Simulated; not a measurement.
# Ti: 7 runs along one coordinate

System: Ti (Fmmm, 1 atom in the cell).
Method: DFT r2SCAN, scalar-relativistic, plane waves, PAW, no spin polarisation.

The 7 runs differ only in the geometry, by a strain of the cell at fixed fractional positions. Against run 4, the strain is εxx = −0.96 η and εyy = η. The structure derives from an entry of the Crystallography Open Database.

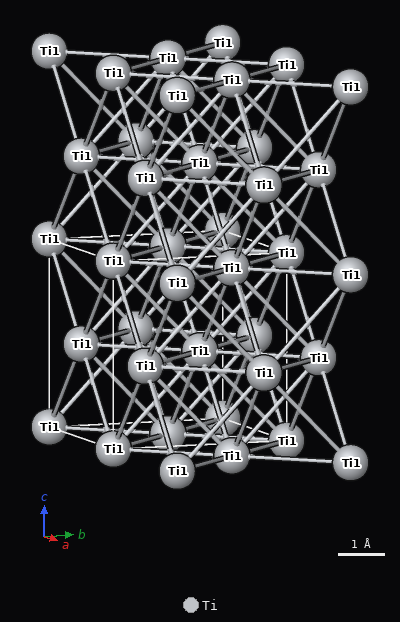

Figure 1. The structure of run 4 (ball-and-stick view of the cell 4 times as large as that of the calculation, set on its symmetry axes, repeated 2 × 1 × 2, seen at an oblique angle; atoms are numbered from 1 in the order of the input). An atom can appear more than once, as a periodic image.

### Input of run 4
```yaml
crystal:
  lattice:
    - [0.0, 1.984325, 2.03]
    - [2.075675, 0.0, 2.03]
    - [2.075675, 1.984325, 0.0]
  atoms:
    - { symbol: Ti, position: [0.0, 0.0, 0.0] }
basis:
  ecutwfc: 500
kpoints:
  mp_grid: { grid: [20, 20, 20] }
hamiltonian:
  xc: r2scan
scf:
  occupations: { method: gaussian, width: 0.15 }
output:
  forces: true
  stress: true
  eigenvalues: true
```

Command:
```bash
dft run input.yaml --threads 1 --pin off --max-ram 2560MiB --backend cpu --events-out ev --progress --plain --runs-dir out
```

Lattice vectors (Å) and fractional positions of run 4:
```
   0.000000    1.984325    2.030000
   2.075675    0.000000    2.030000
   2.075675    1.984325    0.000000
Ti  0.000000  0.000000  0.000000
```

Run 2 differs from it as follows:
```diff
-    - [0.0, 1.984325, 2.03]
-    - [2.075675, 0.0, 2.03]
-    - [2.075675, 1.984325, 0.0]
+    - [0.0, 1.93865, 2.03]
+    - [2.12135, 0.0, 2.03]
+    - [2.12135, 1.93865, 0.0]
```

### Results, with one run withheld

| run | strain parameter η (%) | free energy per atom, from the lowest run given (meV) | pressure (GPa) |
| --- | --- | --- | --- |
| 1 | −3.0691 | 10.02 | 4.59 |
| 2 | −2.3018 | ? | ? |
| 3 | −1.5345 | 5.12 | 4.50 |
| 4 | 0.0000 | 1.76 | 4.45 |
| 5 | 0.7673 | 0.67 | 4.43 |
| 6 | 1.5345 | 0.00 | 4.42 |
| 7 | 8.4399 | 12.98 | 4.64 |

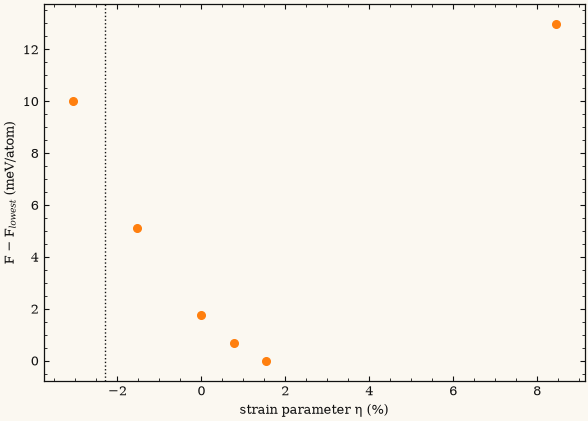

Figure 2. Free energy per atom of the runs given; the dotted line marks run 2.

Fit the runs given and predict run 2.

A cubic polynomial in the coordinate, fitted to the 6 runs given, misses them by at most 0.01 meV per atom. With x = η − 1.0230, it reads F = 0.40416 − 0.97524 x + 0.34456 x² + 0.0020955 x³ (meV per atom). At run 2 it gives 7.38 meV per atom, and the run itself gives 7.39. The fit has its minimum at η = 2.4204 %.

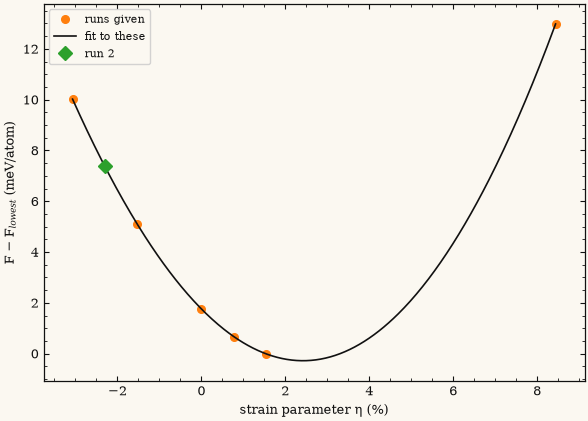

Figure 3. The fit and the withheld run.

### Output, shortened to warnings, some set-up lines, iterations and results (run 2)
```
Basis set: ecut = 500 eV, 415 PW (Γ), exchange–correlation on 96×96×96 points (64 copies of the dense FFT grid, shifted against one another)
Symmetry: 8 space group operations
k-points: 1166 of 8000
Initial density: superposition of atomic densities (neutral atoms: chi_scale 0, normalization atom), corrected by the library's trained network
[...]
SCF iter   1: F=—  HF=-2504.267089 eV  |F-HF|=—  |Δ(HF+E_count)|=         —  Δρ=1.50e-2  dr2=3.37e-2  dr2_τ=8.98e-3  ethr=1.77e-3  ⟨swp⟩=4.5  Hψ=62278  notcnv=0
SCF iter   2: F=—  HF=-2504.291099 eV  |F-HF|=—  |Δ(HF+E_count)|=   2.40e-2  Δρ=4.66e-3  dr2=2.21e-3  dr2_τ=7.42e-4  ethr=2.81e-4  ⟨swp⟩=2.9  Hψ=31619  notcnv=0  defer=9
SCF iter   3: F=—  HF=-2504.290859 eV  |F-HF|=—  |Δ(HF+E_count)|=   2.40e-4  Δρ=1.85e-3  dr2=1.92e-4  dr2_τ=6.78e-5  ethr=1.84e-5  ⟨swp⟩=2.9  Hψ=19194  notcnv=0  defer=9
SCF iter   4: F=—  HF=-2504.291308 eV  |F-HF|=—  |Δ(HF+E_count)|=   4.49e-4  Δρ=1.81e-4  dr2=2.57e-6  dr2_τ=4.86e-7  ethr=1.60e-6  ⟨swp⟩=2.0  Hψ=18359  notcnv=0  defer=9
SCF iter   5: F=—  HF=-2504.291316 eV  |F-HF|=—  |Δ(HF+E_count)|=   8.11e-6  Δρ=3.26e-5  dr2=8.64e-8  dr2_τ=8.79e-9  ethr=2.14e-8  ⟨swp⟩=2.7  Hψ=18559  notcnv=0  defer=9
SCF iter   6: F=-2504.291316 eV  HF=-2504.291316 eV  |F-HF|=8.79e-10  |Δ(HF+E_count)|=   1.72e-7  Δρ=3.29e-6  dr2=6.57e-10  dr2_τ=1.47e-10  ethr=7.20e-10  ⟨swp⟩=2.0  Hψ=41494 …
SCF 1 converged in 6 iterations: F = -2504.291316 eV  dr2 = 6.57e-10
SCF converged after 6 iterations
Free energy (F): -2504.291316 eV
Harris-Foulkes:  -2504.291316 eV  (|F-HF|=8.79e-10)
Internal energy: -2504.272916 eV  (E = F + TS)
E sigma→0 (E₀):  -2504.282116 eV
Entropy (-TS):   -0.018400 eV (-18.400 meV/atom)
Fermi energy:    13.869093 eV
--- Per-component energies (eV) ---
  E_band       = -162.386811
  E_kinetic    = 273.575746
  E_local      = -788.060892  (includes V_loc(G=0)·N_el)
  E_nonlocal   = 7.465291
  E_hartree    = 324.531162
  E_xc         = -93.120385
  E_vxc        = -133.166175  (∫ρ·V_xc dr)
  E_paw        = -1056.927325  (= ΣΔE_a)
  E_vpaw       = -180.443667  (= ΣTr[D̂ρ^β])
  E_aug_tail   = 0.000086  (compensation charges beyond the density's cutoff)
  E_vtau       = 9.180555  (kinetic-family band-sum trace: ∫τ·v_τ [+ j·A + Jᵃ·Aᵃ] dr)
  E_ewald      = -1171.483144
  E_core_change = -0.253457  (= ΣΔE_core)
  E_smearing   = -0.018400  (= −TS)
  E_closure    = 0.000000  (closes the sum)
  Σ components = -2504.291316   (vs F -2504.291316, Δ=0.00e0)
--- Forces (eV/Å), atoms counted from 1 ---
  atom   1  Ti    -0.00000000    -0.00000000     0.00000000
  max |Σ_I F_I| component: 7.40e-32 eV/Å
--- Stress (GPa, compression-positive) ---
        3.219785      -0.000000       0.000000
       -0.000000       5.943326       0.000000
        0.000000       0.000000       4.459969
  P = ⅓ Tr σ = 4.5410 GPa (45.410 kbar)
```

Cost: 7 timed runs behind this (r2SCAN single point) needed 39 to 55 s of wall time each (median 50 s), on one thread of Intel Xeon at 2.5 GHz (Skylake/Cascade Lake). The hosts were shared, and the program was a development build.
